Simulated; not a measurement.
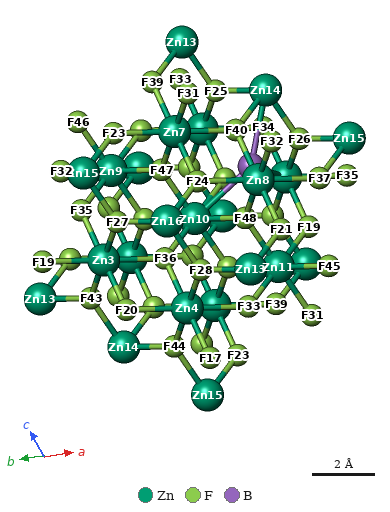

Starting structure of a defect cell of composition Zn16BF32. Style: ball-and-stick. Shown: the atoms within 5.8 Å of the atom that moves most (axes of the cell of the calculation (origin shifted)), from a free direction.

Case: B interstitial, charge +0, atoms relaxed at the host's cell.

Computed with an electronic-structure code, DFT PBE, scalar-relativistic, plane waves, PAW.

(plane-wave cutoff 420 eV; k-point mesh 2 × 2 × 2; occupations gaussian; smearing width 0.01 eV; mesh shifted by (0.5, 0.5, 0.5); collinear spin; atoms relaxed in a fixed cell; force threshold 0.025 eV/Å; at most 45 steps)

```
CELL_PARAMETERS angstrom
-4.79987 -4.79987 6.35095
-4.79987 4.79987 -6.35095
4.79987 -4.79987 -6.35095
ATOMIC_POSITIONS crystal
Zn 0.00000 0.37500 0.87500
Zn 0.00000 0.12500 0.62500
Zn 0.00000 0.87500 0.37500
Zn 0.00000 0.62500 0.12500
Zn 0.50000 0.37500 0.37500
Zn 0.50000 0.12500 0.12500
Zn 0.50000 0.87500 0.87500
Zn 0.50000 0.62500 0.62500
Zn 0.50000 0.25000 0.75000
Zn 0.50000 0.00000 0.50000
Zn 0.50000 0.75000 0.25000
Zn 0.50000 0.50000 0.00000
Zn 0.00000 0.25000 0.25000
Zn 0.00000 0.00000 0.00000
Zn 0.00000 0.75000 0.75000
Zn 0.00000 0.50000 0.50000
F 0.80438 0.40219 0.90219
F 0.80438 0.15219 0.65219
F 0.80438 0.90219 0.40219
F 0.80438 0.65219 0.15219
F 0.30438 0.40219 0.40219
F 0.30438 0.15219 0.15219
F 0.30438 0.90219 0.90219
F 0.30438 0.65219 0.65219
F 0.00000 0.22281 0.02719
F 0.00000 0.97281 0.77719
F 0.00000 0.72281 0.52719
F 0.00000 0.47281 0.27719
F 0.50000 0.22281 0.52719
F 0.50000 0.97281 0.27719
F 0.50000 0.72281 0.02719
F 0.50000 0.47281 0.77719
F 0.19562 0.59781 0.09781
F 0.19562 0.34781 0.84781
F 0.19562 0.09781 0.59781
F 0.19562 0.84781 0.34781
F 0.69562 0.59781 0.59781
F 0.69562 0.34781 0.34781
F 0.69562 0.09781 0.09781
F 0.69562 0.84781 0.84781
F 0.00000 0.52719 0.72281
F 0.00000 0.27719 0.47281
F 0.00000 0.02719 0.22281
F 0.00000 0.77719 0.97281
F 0.50000 0.52719 0.22281
F 0.50000 0.27719 0.97281
F 0.50000 0.02719 0.72281
F 0.50000 0.77719 0.47281
B 0.75000 0.93750 0.68750
```

### Where does the relaxation end?

Over 5 geometry steps the energy falls by 0.992 eV per cell of the calculation. The largest force component goes from 1.5 to 0.0018 eV/Å. The largest moves, 0.21 Å, are those of Zn2, Zn8, Zn10 and Zn14. Zn10 goes along [−2 1 −2]. Largest moves by element: Zn 0.21 Å, F 0.18 Å. B stays in place. The cell doesn't change. Near-neighbour distances that change, for instance: Zn10–B49 2.528 → 2.731 Å, Zn10–F48 2.070 → 2.219 Å, Zn10–F18 2.066 → 2.179 Å, Zn10–F36 2.066 → 1.998 Å. Bond angles that change, for instance: F24–Zn8–F37 180.0° → 167.6°, F37–Zn8–F40 100.2° → 92.0°, Zn7–F47–Zn10 129.9° → 138.0°.

The end point in the same view:

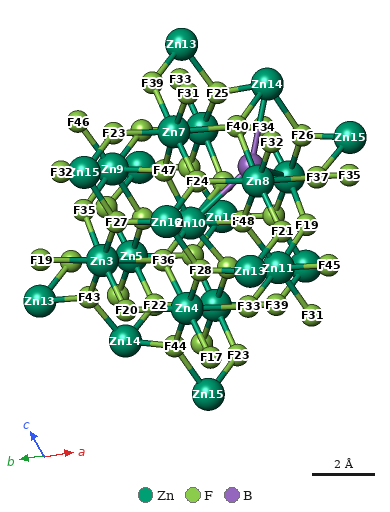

Cost: the PBE relaxation behind this (49 atoms in its input) needed 6.3 min (wall time) on 4 threads of Arm Neoverse V1, with a peak memory of 3.2 GiB. Command: `dft run input.yaml --threads 4 --pin off --max-ram 6144MiB --backend cpu --events-out ev --progress --plain --runs-dir out`. The machine was shared with other jobs. The program was a development build.
